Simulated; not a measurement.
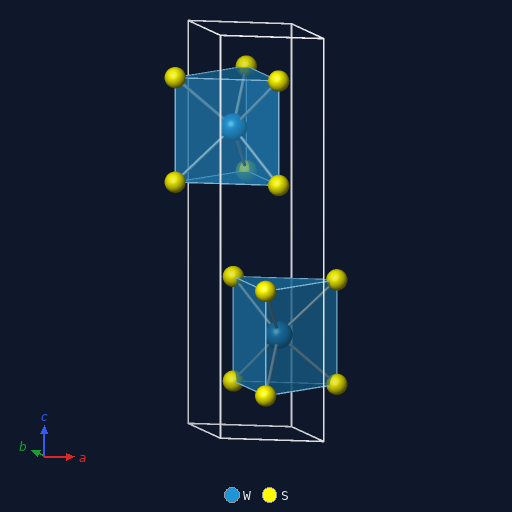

System: vacancy (removed S) in WS₂. The picture shows the cell.

Structure:
```yaml
crystal:
  lattice:
    - [3.15410, 0.00000, 0.00000]
    - [-1.57710, 2.73160, 0.00000]
    - [0.00000, 0.00000, 12.14500]
  atoms:
    - { symbol: W, position: [0.33333, 0.66667, 0.75020] }
    - { symbol: W, position: [0.66667, 0.33333, 0.24980] }
    - { symbol: S, position: [0.33333, 0.66667, 0.12010] }
    - { symbol: S, position: [0.66667, 0.33333, 0.62050] }
    - { symbol: S, position: [0.33333, 0.66667, 0.37950] }
    - { symbol: S, position: [0.66667, 0.33333, 0.87990] }
```

Computed with an electronic-structure code: charge states of a point defect in a periodic supercell, each relaxed, energies over the elements' standard states with the Fermi level at the host's valence band top, point-charge and potential alignment terms added, no band filling term, levels over that top; plane waves with PAW datasets; energies extrapolated to zero smearing. Level: PBE with D3(BJ), allowed.

- host atoms in supercell: 42
- wave cutoff: 420 eV
- k mesh: 2×2×2
- occupations: Gaussian
- smearing width: 0.01 eV
- k shift: (0, 0, 0) (mesh steps)
- start displacement: 0 Å
- defect kind: vacancy
- removed element: S
- defect place: (0.3333, 0.6667, 0.1201) (fraction of the host cell vector)
- host gap: 0.884 eV
- static dielectric xx yy zz: (14.17, 14.17, 6.65)

Describe the result: the formation energy of each charge state against the Fermi level.

Of the charges run, 0 is the lowest at every Fermi level in the gap, so no transition level between them lies inside it. Of the charges run, the lowest is 0 at the valence band top, 0 at mid-gap and 0 at the conduction band bottom, 0.88 eV higher. With the Fermi level at mid-gap the formation energy is 3.2 eV against the elements' standard states.

| charge | formation energy with the Fermi level at the valence band top (eV) |
| --- | --- |
| +2 | 4.73 |
| +1 | 3.74 |
| 0 | 3.21 |
| −1 | 4.18 |

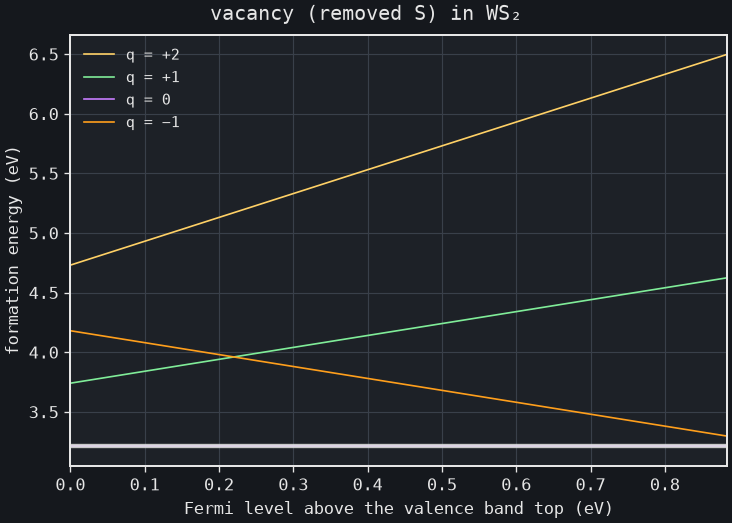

The thick line follows the lowest charge state; the axis spans the host's computed gap.

Limits of the calculation: a crossing between the sampled k points may be missed; bands overlap; charged cell in a neutralising background; coarse k mesh; narrow smearing for a metal; potential alignment in doubt; small supercell; starting moments lost; symmetry that the supercell leaves at the site kept.

Wall-clock times: PBE+D3(BJ) single point (42 atoms), 20 s on 4 threads of Arm Neoverse V1; PBE+D3(BJ) relaxation (4 runs, 41 atoms), 80 s to 2.9 min each on 4 threads of Arm Neoverse V2. Launch command of the longest: `dft run input.yaml --threads 4 --pin off --max-ram 10240MiB --backend cpu --events-out ev --progress --plain --runs-dir out`. Each time covers all that its run computed. The machines were shared with other jobs. The program was a development build.
